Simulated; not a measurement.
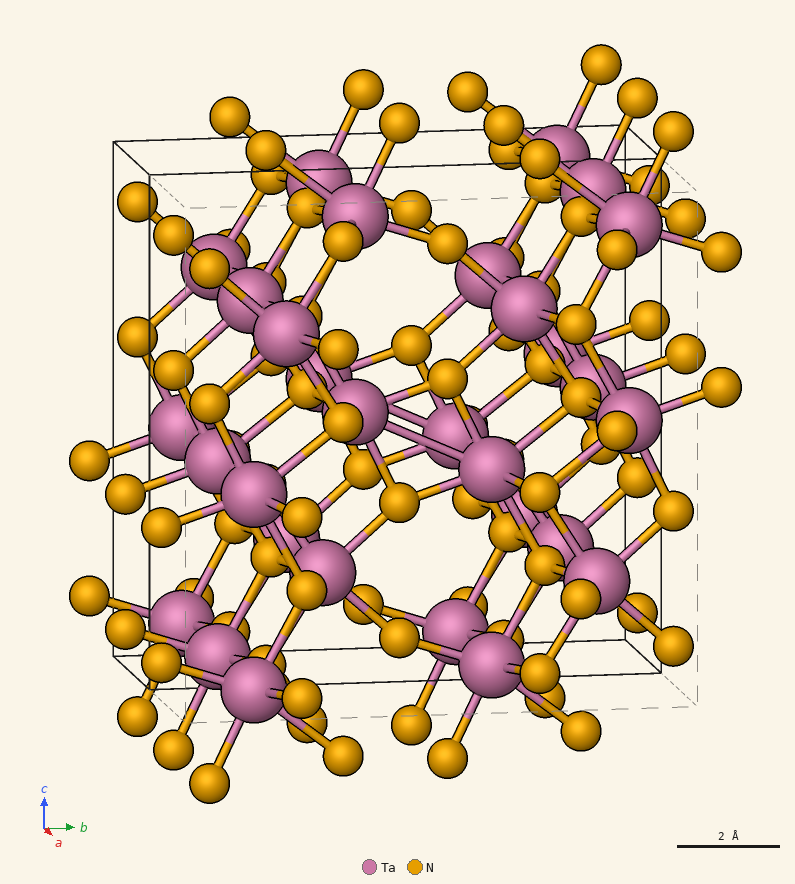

The figure gives a ball-and-stick picture of the atoms, viewed slightly off an axis. The conventional unit cell (solid box) is repeated to 2×1×1 cells. Some atoms of the next cells are drawn as well.

Cell dimensions are a = 3.87 Å, b = 10.26 Å, c = 10.30 Å, α = 90.00°, β = 90.00°, γ = 90.00°.

Sticks mark N–Ta up to 2.56 Å, Ta–Ta up to 3.13 Å (cut-off distances).

The composition is Ta3N5.

Which Bravais lattice does it have?

Answer. Base-centred orthorhombic.

What kind of network do the bonds form?

Answer. The bonds build a three-dimensional framework.

The structure was taken from a structure listed in the Materials Project. Earlier steps of the study may have refined or changed the cell and positions. The program was used for an electronic-structure calculation on it.

Time and hardware: the r2SCAN single point behind this (16 atoms in its input) took 11 s on one NVIDIA H100 GPU, with 2 threads of AMD EPYC 7R13 (Zen 3). The host was shared, and the program was a development build.
